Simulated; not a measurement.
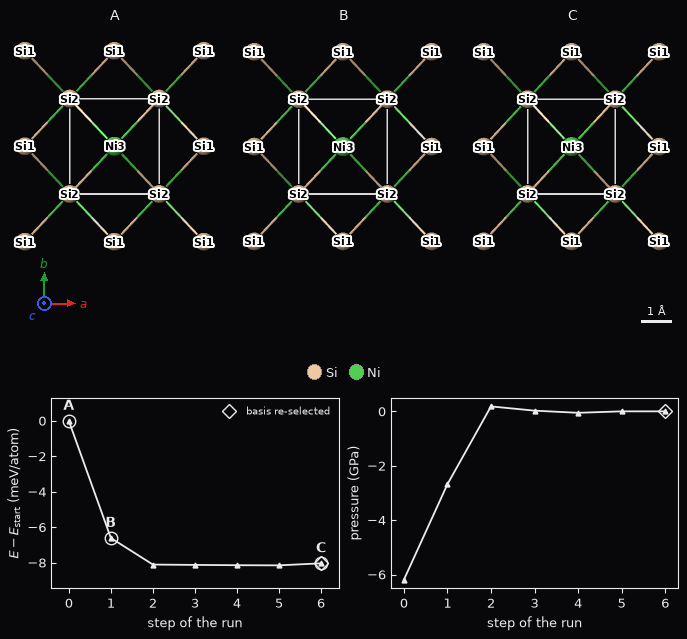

Frames of a relaxation of crystalline SiNi (set up in Pmmn), marked on the history of the run. The picture is a ball-and-stick view of the cell of the calculation, seen along the c axis.

Case: relaxed again under DFT PBEsol, scalar-relativistic, plane waves, PAW.

Method: DFT PBEsol, scalar-relativistic, plane waves, PAW. Set-up: plane-wave cutoff 420 eV; k-point mesh 14 × 12 × 10; occupations gaussian; smearing width 0.1 eV; no spin polarisation; cell and atoms relaxed; force threshold 0.005 eV/Å; at most 50 steps.

Q: What happens along the run?

A: After 5 accepted moves (6 points after the start) the energy has fallen by 8.0 meV per atom. The largest force component goes from 0.11 to 0.0039 eV/Å. Pressure: −6.19 GPa at the start and 0.00 GPa at the end. At 1 point the geometry stayed and the basis and grid were re-selected for the new cell (energy shift of 0.1 meV per atom at most each time). The largest moves relative to the cell, 0.004 Å, are those of Ni atoms. Largest moves by element: Ni 0.004 Å, Si 0.003 Å. The volume changes by −3.5 %, with a 3.055 → 2.994 Å (−2.0 %), b 3.258 → 3.235 Å (−0.7 %), c 4.709 → 4.673 Å (−0.8 %). Among the contacts that change: Ni–Si 2.398 → 2.369 Å, Ni–Si 2.359 → 2.334 Å. The space group stays Pmmn (No. 59). The run took 2.8 min on 1 thread of Arm Neoverse V2, with other jobs on the host, peak memory 0.59 GiB. Energy changes below include the shifts from bases selected anew. From step 0 to 1: volume −2.1 %, energy −6.6 meV per atom. From step 1 to 6: volume −1.4 %, energy −1.4 meV per atom.
